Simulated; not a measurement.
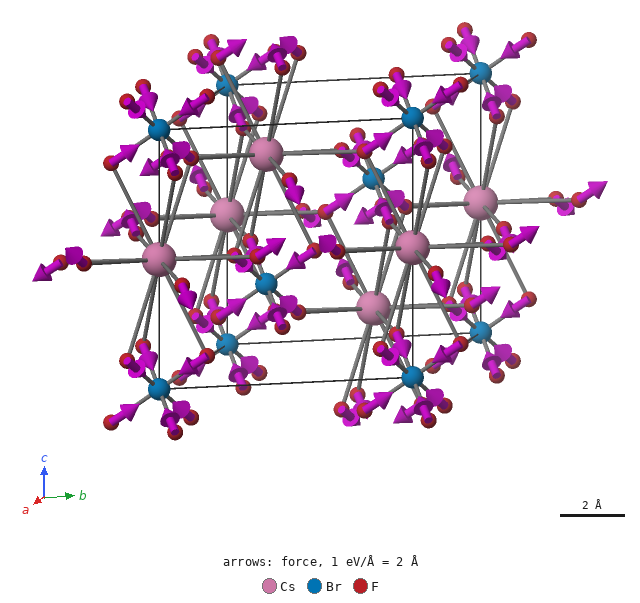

Starting geometry of solid CsBrF6 (set up in R-3) with the computed forces as purple arrows. The picture is a ball-and-stick view of the conventional cell (3 times the calculation's cell), seen slightly off an axis. Lengths and directions refer to the drawn axes.

Case: relaxed again under DFT LDA, scalar-relativistic, plane waves, PAW.

The calculation used DFT LDA, scalar-relativistic, plane waves, PAW. Set-up: plane-wave cutoff 420 eV; k-point mesh 6 × 6 × 6; occupations gaussian; smearing width 0.02 eV; no spin polarisation; cell and atoms relaxed; force threshold 0.005 eV/Å; at most 50 steps.

### Is this structure relaxed? If not, where do the atoms go?

It isn't relaxed: the largest force vector, on F atoms, is 0.56 eV/Å. The final displacements have little in common with the starting forces (cosine between the two patterns −0.24). After 15 accepted moves (19 points after the start) the energy has fallen by 44.9 meV per atom. Largest force component: 0.46 eV/Å at the start, 0.0029 eV/Å at the end. The pressure goes from −4.25 to −0.03 GPa. The line search rejected the trial step at point 8 of the run, counted from 0. At 3 points the geometry stayed and the basis and grid were re-selected for the new cell (energy shift of 6.0 meV per atom at most each time). The largest moves relative to the cell, 0.35 Å, are those of F atoms. Br and Cs stay in place. The drawn cell changes as follows: a = b 8.253 → 7.594 Å (−8.0 %), c 8.287 → 7.704 Å (−7.0 %); the volume changes by −21.3 %. Near-neighbour distances that change, for instance: Cs–F 3.244 → 2.980 Å, Cs–F 3.395 → 3.142 Å, Br–F 1.901 → 1.868 Å. Among the angles between lasting bonds that change: Cs–F–Br 148.2° → 139.7°. The space group stays R-3 (No. 148).

Timing: the LDA cell relaxation behind this (8 atoms in its input) took 2.1 min of wall time on 2 threads of Arm Neoverse V2, with a peak memory of 0.52 GiB. The command was `dft run input.yaml --threads 2 --pin off --max-ram 5120MiB --backend cpu --events-out ev --progress --plain --runs-dir out`. The host was shared, so the time is rough. The program was a development build.
